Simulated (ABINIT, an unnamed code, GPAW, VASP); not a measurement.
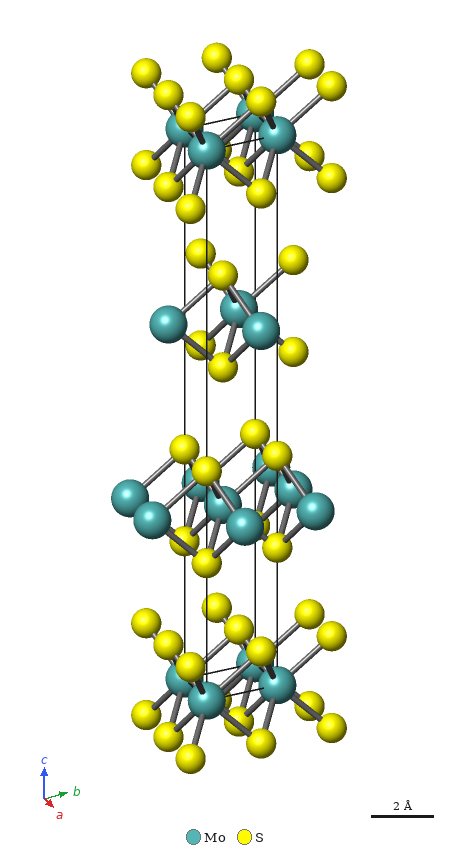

MoS2, space group R3m (No. 160), a = 3.160 Å, b = 3.160 Å, c = 18.450 Å, α = 90.00°, β = 90.00°, γ = 120.00° (17.73 Å³/atom). Ball-and-stick drawing of the structure, looking slightly off an axis. The conventional unit cell is outlined; an atom on or near a face, edge or corner is repeated at each equivalent position. Outside the box, the atoms bonded to those within are drawn. The cell is a structure as deposited in the Crystallography Open Database. Other forms of this composition are known.

The cell was scaled uniformly, at fixed shape and fractional positions, in four programs or potential sets. Alike in all runs: functional PBE; k mesh 10 × 10 × 10 on the run's cell of 3 atoms; occupations fermi-dirac, width 0.05 eV; no spin polarisation; no spin-orbit coupling.

Energies from the unnamed code (unnamed-code PAW soft_1):

```tsv
volume (Å³/atom)	E − E(lowest point) (meV/atom)
16.664	82.16
17.019	49.47
17.373	25.76
17.728	10.13
18.083	1.79
18.437	0.00
18.792	4.12
```

**What equilibrium volume and bulk modulus do these points give?**

V0 = 18.36 Å³/atom, B0 = 141 GPa and B0′ = 4.4. V0 lies 3.6 % above the volume of the cell as given.

The same fit in all programs:

```tsv
program	V0 (Å³/atom)	B0 (GPa)	B0′
unnamed code (unnamed-code PAW soft_1)	18.36	141	4.4
GPAW (PAW data 1.2.1)	18.37	140	4.4
VASP (PBE potentials, release 64 Mo_sv, S)	18.35	141	4.4
ABINIT (JTH PAW PBE v2.0)	?	?	?
```

**What does ABINIT (JTH PAW PBE v2.0) give?**

V0 = 18.37 Å³/atom, B0 = 141 GPa and B0′ = 4.4. The other rows span 18.35 to 18.37 Å³/atom and 140 to 141 GPa.

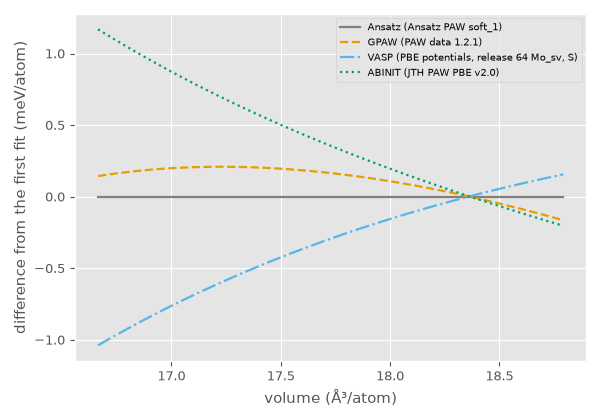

Each fitted curve, counted from its own minimum, less that of the unnamed code (unnamed-code PAW soft_1). With one functional throughout, the spread comes from potentials, basis sets and numerical settings; B0′ is uncertain by a few tenths over so narrow a range.

Caveat: the cell was scaled at fixed shape and fractional positions, which overstates the stiffness of a crystal with free parameters, most of all of layers and chains.

Run times:

|  | unnamed code | GPAW | VASP | ABINIT |
| --- | --- | --- | --- | --- |
| wall time | 52 s | – | – | – |
| run on | 1 thread | 1 thread | 1 core | 1 thread |
| processor | Intel Xeon at 2.3 GHz | Arm Neoverse V2 | Intel Xeon Platinum 8559C (Emerald Rapids) | Arm Neoverse V1 |
| launch command | not recorded | `OMP_NUM_THREADS=1 python run.py` | `mpirun -np 1 vasp_std > vasp.out` | `abinit run.abi > log 2>&1` |

Timed once on a shared host, so it is rough. Covers the whole scan over volumes. The unnamed code was a development build.
